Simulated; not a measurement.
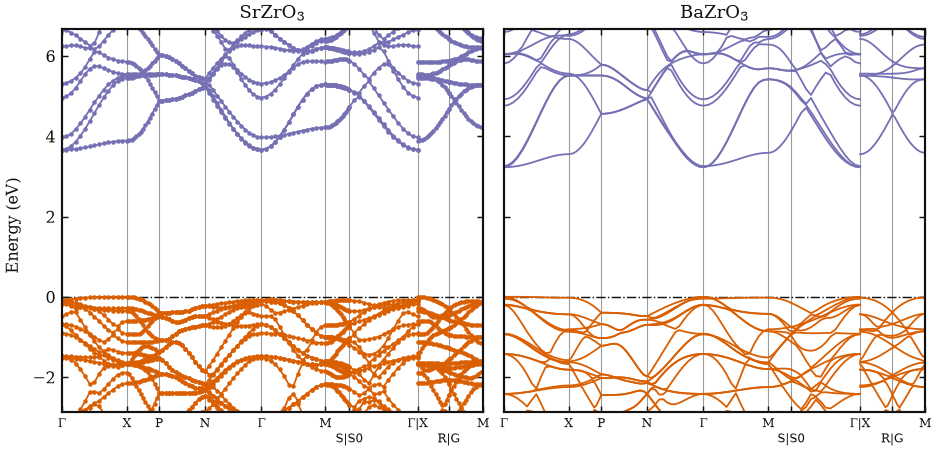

Band structures of two compounds with space group I4/mcm and 10 atoms in the cell that differ in one element, each in its own cell. Zero is the valence-band top, or the Fermi level for a metal. Method: DFT PBE, scalar-relativistic, plane waves, PAW, no spin polarisation.

Question: What does putting Ba in place of Sr do to the gap?

Answer: Gaps along the path: SrZrO3 3.66 eV (indirect), at 14.2 Å³ per atom; BaZrO3 3.23 eV (direct), at 15.1 Å³ per atom. Going from Sr to the heavier Ba narrows the gap by 0.43 eV.

Time and hardware: of two timed runs behind this (PBE single point), the shorter took 1.7 min of wall time and the longer 2.4 min, on one thread of Arm Neoverse V2 or Intel Xeon 6975P-C (Granite Rapids). Shared hosts; development build.
